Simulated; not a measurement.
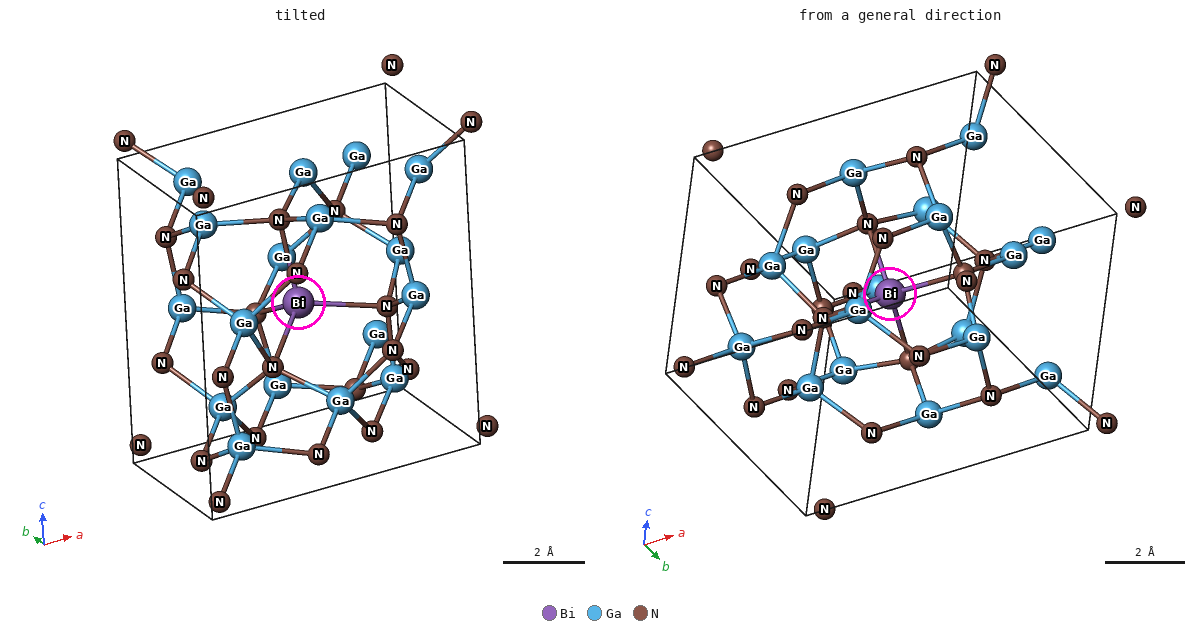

Structure drawing (ball-and-stick), viewed slightly off an axis and from a general direction. The parallelepiped is the supercell. The host is GaN, in a cell of 36 sites, and the cell is neutral. A ring marks the defect's site.

**Where does the cell differ from the host, and how?**

Bismuth on a gallium site (a substitutional impurity). It is bonded to four N in a tetrahedral arrangement at about 2.2 to 2.3 Å.

The atoms were relaxed in the host's cell with DFT PBEsol, scalar-relativistic, plane waves, PAW.

Run time: the PBEsol relaxation behind this (36 atoms in its input) took 32 s of wall time on 8 threads of Arm Neoverse V2, with a peak memory of 1.2 GiB. The machine was shared, so the time is rough. The program was a development build.
